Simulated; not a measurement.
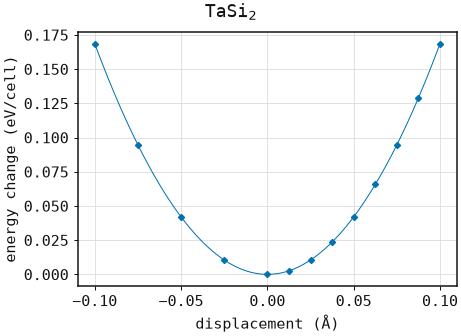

The plot gives the computed energy change against displacement for TaSi₂, space group P6_222 (No. 180).

Structure:
```xyz
9
Lattice="4.8051 0.0000 0.0000 -2.4026 4.1613 0.0000 0.0000 0.0000 6.5989" Properties=species:S:1:pos:R:3 pbc="T T T"
Ta    2.4026    0.0000    3.2994
Ta    1.2013    2.0807    5.4991
Ta   -1.2013    2.0807    1.0998
Si    0.0000    1.3226    3.2994
Si    3.6597    0.6613    5.4991
Si    1.2571    3.5000    1.0998
Si    2.4026    2.8387    3.2994
Si   -1.2571    3.5000    5.4991
Si    1.1454    0.6613    1.0998
```

Calculation: all atoms of one element of a crystal moved along a line, all else fixed, by plane-wave density functional theory with PAW datasets, free energies less that of the undisturbed cell, pressure positive in compression; scalar-relativistic. Level: PBE, no spin polarisation.

```json
{"setting": "wave cutoff", "value": "420 eV"}
{"setting": "k mesh", "value": "9×9×6"}
{"setting": "occupations", "value": "Gaussian"}
{"setting": "smearing width", "value": "0.15 eV"}
{"setting": "k shift", "value": "(0, 0, 0) (mesh steps)"}
{"setting": "start", "value": "relaxed"}
{"setting": "moved element", "value": "Ta"}
{"setting": "direction", "value": "(0, 1, 0) (Cartesian unit vector)"}
```

The points at displacement −0.075, −0.025, 0.05 and 0.1 follow from computed ones by symmetry.

From this curve and the settings, what does the calculation give for the force along the direction (sum over moved atoms) and pressure at the same points?

The force along the direction (sum over moved atoms) falls from 3.38 eV/Å at displacement −0.1000 Å to −3.38 eV/Å at 0.1000 Å, and changes sign near 0.000 Å. The pressure goes from 0.636 GPa at displacement −0.1000 Å to 0.636 GPa at 0.1000 Å, not monotonically, with a low of 0.021 GPa at 0.0000 Å.

| displacement (Å) | force along the direction (sum over moved atoms) (eV/Å) | pressure (GPa) |
| --- | --- | --- |
| −0.1000 | 3.38 | 0.636 |
| −0.0750 | 2.53 | 0.367 |
| −0.0500 | 1.68 | 0.174 |
| −0.0250 | 0.84 | 0.059 |
| 0.0000 | 0.00 | 0.021 |
| 0.0125 | −0.42 | 0.030 |
| 0.0250 | −0.84 | 0.059 |
| 0.0375 | −1.26 | 0.107 |
| 0.0500 | −1.68 | 0.174 |
| 0.0625 | −2.10 | 0.261 |
| 0.0750 | −2.53 | 0.367 |
| 0.0875 | −2.95 | 0.492 |
| 0.1000 | −3.38 | 0.636 |

Run times: 9 of the runs behind this (PBE single point; inputs of 9 atoms) took 18 to 39 s of wall time each (median 19 s), on 2 threads of Intel Xeon at 2.5 GHz (Skylake/Cascade Lake), where recorded. Launch command of the longest: `dft run input.yaml --threads 2 --pin off --max-ram 5120MiB --backend cpu --events-out ev --progress --plain --runs-dir out`. Some hosts were shared with other jobs. The program was a development build.
